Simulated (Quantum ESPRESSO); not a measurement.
Run report: HgSe, projected density-of-states run (part 1 of 2)

- system: HgSe (2 atoms in the cell)
- method: Kohn-Sham DFT of a periodic cell, vdW-DF-cx, PseudoDojo 0.5 SR PBE standard, no spin polarisation (Quantum ESPRESSO 7.5)

The structure derives from an entry of the Crystallography Open Database.

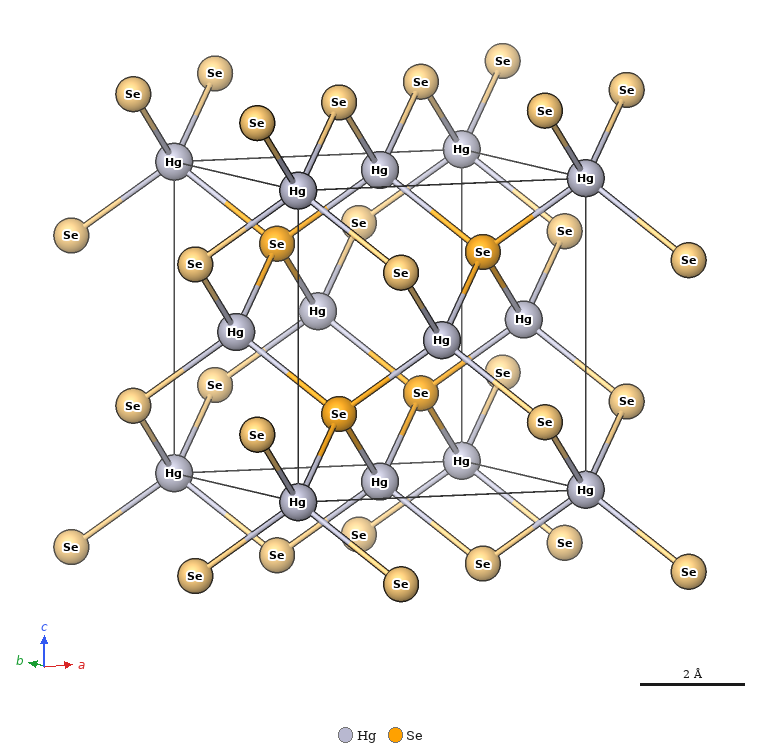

Figure 1. The input geometry (ball-and-stick view of the cell 4 times as large as that of the calculation, set on its symmetry axes, seen at an oblique angle; neighbours outside the cell are drawn fainter). Near neighbours in the crystal (not all of them lie inside the picture): Hg has 4 Se at 2.63 Å; Se has 4 Hg at 2.63 Å.

**The input**
```
&CONTROL
  calculation = 'scf'
  prefix = 'pwscf'
  outdir = './tmp'
  pseudo_dir = './pseudo'
  tprnfor = .true.
  tstress = .true.
  disk_io = 'low'
/
&SYSTEM
  space_group = 216
  A = 6.078
  nat = 2
  ntyp = 2
  ecutwfc = 86
  nbnd = 26
  input_dft = 'vdw-df-cx'
  occupations = 'fixed'
/
&ELECTRONS
  conv_thr = 4d-10
  electron_maxstep = 120
  mixing_beta = 0.5
/
ATOMIC_SPECIES
Hg   200.5920 Hg.upf
Se    78.9710 Se.upf
ATOMIC_POSITIONS crystal_sg
Hg     0.0000000000    0.0000000000    0.0000000000
Se     0.2500000000    0.2500000000    0.2500000000
K_POINTS automatic
8 8 8 0 0 0
```

**File nscf.in**
```
&CONTROL
  calculation = 'nscf'
  prefix = 'pwscf'
  outdir = './tmp'
  pseudo_dir = './pseudo'
  disk_io = 'low'
/
&SYSTEM
  space_group = 216
  A = 6.078
  nat = 2
  ntyp = 2
  ecutwfc = 86
  nbnd = 26
  input_dft = 'vdw-df-cx'
  occupations = 'tetrahedra_opt'
/
&ELECTRONS
  conv_thr = 1d-08
  electron_maxstep = 120
  mixing_beta = 0.5
/
ATOMIC_SPECIES
Hg   200.5920 Hg.upf
Se    78.9710 Se.upf
ATOMIC_POSITIONS crystal_sg
Hg     0.0000000000    0.0000000000    0.0000000000
Se     0.2500000000    0.2500000000    0.2500000000
K_POINTS automatic
12 12 12 0 0 0
```

**File projwfc.in**
```
&PROJWFC
  prefix = 'pwscf'
  outdir = './tmp'
  filpdos = 'p'
  Emin = -6
  Emax = 19
  DeltaE = 0.05
/
```

Run on 1 thread of Arm Neoverse V2, 24 GiB of memory available, shared host.

Command:
```bash
OMP_NUM_THREADS=1 pw.x -in pw.in > pw.out
OMP_NUM_THREADS=1 pw.x -in nscf.in > nscf.out
OMP_NUM_THREADS=1 projwfc.x -in projwfc.in > projwfc.out
```

**Output**
```
This program is part of the open-source Quantum ESPRESSO suite
     for quantum simulation of materials; please cite
         "P. Giannozzi et al., J. Phys.:Condens. Matter 21 395502 (2009);
         "P. Giannozzi et al., J. Phys.:Condens. Matter 29 465901 (2017);
         "P. Giannozzi et al., J. Chem. Phys. 152 154105 (2020);
          URL
     in publications or presentations arising from this work. More details at

     IMPORTANT: XC functional enforced from input :
     Exchange-correlation= VDW-DF-CX
                           (   1   4  27   0   1   0   0)
     Any further DFT definition will be discarded
     Please, verify this is what you really want

     G-vector sticks info
     --------------------
     sticks:   dense  smooth     PW     G-vecs:    dense   smooth      PW
     Sum        1555    1555    451                40821    40821    6375

     Using Slab Decomposition

     bravais-lattice index     =            2
     lattice parameter (alat)  =      11.4858  a.u.
     unit-cell volume          =     378.8076 (a.u.)^3
     number of atoms/cell      =            2
     number of atomic types    =            2
     number of electrons       =        36.00
     number of Kohn-Sham states=           26
     kinetic-energy cutoff     =      86.0000  Ry
     charge density cutoff     =     344.0000  Ry
     scf convergence threshold =      4.0E-10
     mixing beta               =       0.5000
     number of iterations used =            8  plain     mixing
     Exchange-correlation= VDW-DF-CX
                           (   1   4  27   0   1   0   0)

     celldm(1)=  11.485755  celldm(2)=   0.000000  celldm(3)=   0.000000
     celldm(4)=   0.000000  celldm(5)=   0.000000  celldm(6)=   0.000000

     crystal axes: (cart. coord. in units of alat)
               a(1) = (  -0.500000   0.000000   0.500000 )
               a(2) = (   0.000000   0.500000   0.500000 )
               a(3) = (  -0.500000   0.500000   0.000000 )

     reciprocal axes: (cart. coord. in units 2 pi/alat)
               b(1) = ( -1.000000 -1.000000  1.000000 )
               b(2) = (  1.000000  1.000000  1.000000 )
               b(3) = ( -1.000000  1.000000 -1.000000 )

     PseudoPot. # 1 for Hg read from file:
     Hg.upf
     Pseudo is Norm-conserving + core correction, Zval = 20.0
     Generated using ONCVPSP code by D. R. Hamann
     Using radial grid of 1262 points,  7 beta functions with:
                l(1) =   0
                l(2) =   0
                l(3) =   1
                l(4) =   1
                l(5) =   2
                l(6) =   2
                l(7) =   3

     PseudoPot. # 2 for Se read from file:
     Se.upf
     Pseudo is Norm-conserving + core correction, Zval = 16.0
     Generated using ONCVPSP code by D. R. Hamann
     Using radial grid of 1214 points,  6 beta functions with:
                l(1) =   0
                l(2) =   0
                l(3) =   1
                l(4) =   1
                l(5) =   2
                l(6) =   2

     atomic species   valence    mass     pseudopotential
     Hg               20.00   200.59200     Hg( 1.00)
     Se               16.00    78.97100     Se( 1.00)

     24 Sym. Ops. (no inversion) found

   Cartesian axes

     site n.     atom                  positions (alat units)
         1        Hg     tau(   1) = (   0.0000000   0.0000000   0.0000000  )
         2        Se     tau(   2) = (  -0.7500000   0.7500000   0.7500000  )

     number of k points=    29
                       cart. coord. in units 2pi/alat
        k(    1) = (   0.0000000   0.0000000   0.0000000), wk =   0.0039062
        k(    2) = (  -0.1250000   0.1250000  -0.1250000), wk =   0.0312500
        k(    3) = (  -0.2500000   0.2500000  -0.2500000), wk =   0.0312500
        k(    4) = (  -0.3750000   0.3750000  -0.3750000), wk =   0.0312500
        k(    5) = (   0.5000000  -0.5000000   0.5000000), wk =   0.0156250
        k(    6) = (   0.0000000   0.2500000   0.0000000), wk =   0.0234375
        k(    7) = (  -0.1250000   0.3750000  -0.1250000), wk =   0.0937500
        k(    8) = (  -0.2500000   0.5000000  -0.2500000), wk =   0.0937500
        k(    9) = (   0.6250000  -0.3750000   0.6250000), wk =   0.0937500
        k(   10) = (   0.5000000  -0.2500000   0.5000000), wk =   0.0937500
        k(   11) = (   0.3750000  -0.1250000   0.3750000), wk =   0.0937500
        k(   12) = (   0.2500000   0.0000000   0.2500000), wk =   0.0468750
        k(   13) = (   0.0000000   0.5000000   0.0000000), wk =   0.0234375
        k(   14) = (  -0.1250000   0.6250000  -0.1250000), wk =   0.0937500
        k(   15) = (   0.7500000  -0.2500000   0.7500000), wk =   0.0937500
        k(   16) = (   0.6250000  -0.1250000   0.6250000), wk =   0.0937500
        k(   17) = (   0.5000000   0.0000000   0.5000000), wk =   0.0468750
        k(   18) = (   0.0000000   0.7500000   0.0000000), wk =   0.0234375
        k(   19) = (   0.8750000  -0.1250000   0.8750000), wk =   0.0937500
        k(   20) = (   0.7500000   0.0000000   0.7500000), wk =   0.0468750
        k(   21) = (   0.0000000  -1.0000000   0.0000000), wk =   0.0117188
        k(   22) = (  -0.2500000   0.5000000   0.0000000), wk =   0.0937500
        k(   23) = (   0.6250000  -0.3750000   0.8750000), wk =   0.1875000
        k(   24) = (   0.5000000  -0.2500000   0.7500000), wk =   0.0937500
        k(   25) = (   0.7500000  -0.2500000   1.0000000), wk =   0.0937500
        k(   26) = (   0.6250000  -0.1250000   0.8750000), wk =   0.1875000
        k(   27) = (   0.5000000   0.0000000   0.7500000), wk =   0.0937500
        k(   28) = (  -0.2500000  -1.0000000   0.0000000), wk =   0.0468750
        k(   29) = (  -0.5000000  -1.0000000   0.0000000), wk =   0.0234375

     Dense  grid:    40821 G-vectors     FFT dimensions: (  48,  48,  48)

     Initial potential from superposition of free atoms

     starting charge      35.9999, renormalised to      36.0000

     %%%%%%%%%%%%%%%%%%%%%%%%%%%%%%%%%%%%%%%%%%%%%%%%%%%%%%%%%%%%%%%%%%%%%%%%
     %                                                                      %
     % You are using vdW-DF, which was implemented by the Thonhauser group. %
     % Please cite the following two papers that made this development      %
     % possible and the two reviews that describe the various versions:     %
     %                                                                      %
     %   T. Thonhauser et al., PRL 115, 136402 (2015).                      %
     %   T. Thonhauser et al., PRB 76, 125112 (2007).                       %
     %   K. Berland et al., Rep. Prog. Phys. 78, 066501 (2015).             %
     %   D.C. Langreth et al., J. Phys.: Condens. Matter 21, 084203 (2009). %
     %                                                                      %
     % If you are calculating stress with vdW-DF, please also cite:         %
     %                                                                      %
     %   R. Sabatini et al., J. Phys.: Condens. Matter 24, 424209 (2012).   %
     %                                                                      %
     %%%%%%%%%%%%%%%%%%%%%%%%%%%%%%%%%%%%%%%%%%%%%%%%%%%%%%%%%%%%%%%%%%%%%%%%

     %%%%%%%%%%%%%%%%%%%%%%%%%%%%%%%%%%%%%%%%%%%%%%%%%%%%%%%%%%%%%%%%%%%%%%%%
     %                                                                      %
     %  vdW-DF NEWS:                                                        %
     %                                                                      %
     %  * vdW-DF3 is now available. DOI: 10.1021/acs.jctc.0c00471           %
     %    use with input_dft = 'vdW-DF3-opt1' or 'vdW-DF3-opt2'             %
     %                                                                      %
     %  * Unscreened and range-separated hybrid vdW-DF-cx functionals       %
     %    DOI: 10.1063/1.4986522 and 10.1088/1361-648X/ac2ad2               %
     %    use with input_dft = 'vdW-DF-cx0'    and 'vdW-DF-ahcx'            %
     %  * Unscreened and range-separated hybrid vdW-DF2-b86r functionals    %
     %    DOI: 10.1063/1.4986522 and DOI: 10.1103/PhysRevX.12.041003        %
     %    use with input_dft = 'vdW-DF2-br0' and 'vdW-DF2-ahbr'             %
     %                                                                      %
     %%%%%%%%%%%%%%%%%%%%%%%%%%%%%%%%%%%%%%%%%%%%%%%%%%%%%%%%%%%%%%%%%%%%%%%%

     Starting wfcs are   19 randomized atomic wfcs +    7 random wfcs

     Self-consistent Calculation

     iteration #  1     ecut=    86.00 Ry     beta= 0.50
     Davidson diagonalization with overlap
     ethr =  1.00E-02,  avg # of iterations =  5.6

     Threshold (ethr) on eigenvalues was too large:
     Diagonalizing with lowered threshold

     Davidson diagonalization with overlap
     ethr =  2.30E-04,  avg # of iterations =  2.3

     total energy              =    -575.02533783 Ry
     estimated scf accuracy    <       0.08414349 Ry

     iteration #  2     ecut=    86.00 Ry     beta= 0.50
     Davidson diagonalization with overlap
     ethr =  2.34E-04,  avg # of iterations =  2.2

     total energy              =    -575.04922034 Ry
     estimated scf accuracy    <       0.01103906 Ry

     iteration #  3     ecut=    86.00 Ry     beta= 0.50
     Davidson diagonalization with overlap
     ethr =  3.07E-05,  avg # of iterations =  2.9

     total energy              =    -575.05119435 Ry
     estimated scf accuracy    <       0.00062468 Ry

     iteration #  4     ecut=    86.00 Ry     beta= 0.50
     Davidson diagonalization with overlap
     ethr =  1.74E-06,  avg # of iterations =  5.0

     total energy              =    -575.05125927 Ry
     estimated scf accuracy    <       0.00002367 Ry

     iteration #  5     ecut=    86.00 Ry     beta= 0.50
     Davidson diagonalization with overlap
     ethr =  6.57E-08,  avg # of iterations =  2.0

     total energy              =    -575.05126282 Ry
     estimated scf accuracy    <       0.00000206 Ry

     iteration #  6     ecut=    86.00 Ry     beta= 0.50
     Davidson diagonalization with overlap
     ethr =  5.72E-09,  avg # of iterations =  2.0

     total energy              =    -575.05126319 Ry
     estimated scf accuracy    <       0.00000002 Ry

     iteration #  7     ecut=    86.00 Ry     beta= 0.50
     Davidson diagonalization with overlap
     ethr =  6.43E-11,  avg # of iterations =  3.1

     total energy              =    -575.05126320 Ry
     estimated scf accuracy    <          5.0E-09 Ry

     iteration #  8     ecut=    86.00 Ry     beta= 0.50
     Davidson diagonalization with overlap
     ethr =  1.39E-11,  avg # of iterations =  2.0

     total energy              =    -575.05126320 Ry
     estimated scf accuracy    <          1.6E-09 Ry

     iteration #  9     ecut=    86.00 Ry     beta= 0.50
     Davidson diagonalization with overlap
     ethr =  4.50E-12,  avg # of iterations =  2.0

     End of self-consistent calculation

          k = 0.0000 0.0000 0.0000 (  5029 PWs)   bands (ev):

  -105.4781 -53.9416 -53.9416 -53.9416 -38.2390 -38.2390 -38.2390 -38.2347
   -38.2347  -4.5431   1.7849   1.7849   1.7849   2.5261   2.5261   7.9600
     8.9582   8.9582   8.9582  14.4789  14.4789  14.4789  17.4666  20.3836
    20.3837  20.8092

          k =-0.1250 0.1250-0.1250 (  5071 PWs)   bands (ev):

  -105.4781 -53.9417 -53.9416 -53.9416 -38.2390 -38.2390 -38.2390 -38.2347
   -38.2347  -4.4765   1.8131   1.8155   1.8155   2.5237   2.5237   7.0793
     8.8000   8.8000   9.5460  14.1244  14.6941  14.6941  18.4567  19.4557
    19.4557  20.2718

          k =-0.2500 0.2500-0.2500 (  5087 PWs)   bands (ev):

  -105.4781 -53.9418 -53.9417 -53.9417 -38.2391 -38.2390 -38.2390 -38.2346
   -38.2346  -4.3111   1.8835   1.8835   1.9552   2.5291   2.5291   5.6918
     8.4462   8.4462   9.9960  14.3095  15.0770  15.0770  18.5046  19.1507
    19.1507  21.8706

          k =-0.3750 0.3750-0.3750 (  5081 PWs)   bands (ev):

  -105.4781 -53.9420 -53.9417 -53.9417 -38.2391 -38.2390 -38.2390 -38.2346
   -38.2346  -4.1386   1.9386   1.9386   2.3346   2.5555   2.5555   4.3272
     8.1182   8.1182  10.0602  15.2327  15.2327  15.2920  18.1327  19.8593
    19.8593  22.8175

          k = 0.5000-0.5000 0.5000 (  5120 PWs)   bands (ev):

  -105.4781 -53.9420 -53.9417 -53.9417 -38.2392 -38.2390 -38.2390 -38.2346
   -38.2346  -4.0651   1.9564   1.9564   2.5742   2.5742   2.8495   3.4398
     7.9871   7.9871  10.0431  15.2371  15.2371  15.9103  18.1642  20.7767
    20.7767  21.6349

          k = 0.0000 0.2500 0.0000 (  5065 PWs)   bands (ev):

  -105.4781 -53.9417 -53.9416 -53.9416 -38.2390 -38.2390 -38.2390 -38.2347
   -38.2346  -4.4543   1.7846   1.8450   1.8450   2.5020   2.5424   7.0066
     8.5474   8.5474   9.9832  13.6059  14.9895  14.9895  18.2432  18.9658
    20.4092  21.3489

          k =-0.1250 0.3750-0.1250 (  5084 PWs)   bands (ev):

  -105.4781 -53.9418 -53.9417 -53.9417 -38.2391 -38.2390 -38.2390 -38.2346
   -38.2346  -4.3215   1.8327   1.9182   1.9376   2.4914   2.5578   6.0231
     8.1501   8.1597  10.5749  13.4148  15.2792  15.4845  17.8550  19.8386
    20.0417  21.6011
```

Time and hardware: the Quantum ESPRESSO run behind this (2 atoms in its input) took 4.7 min of wall time on one thread of Arm Neoverse V2. The machine was shared with other jobs.
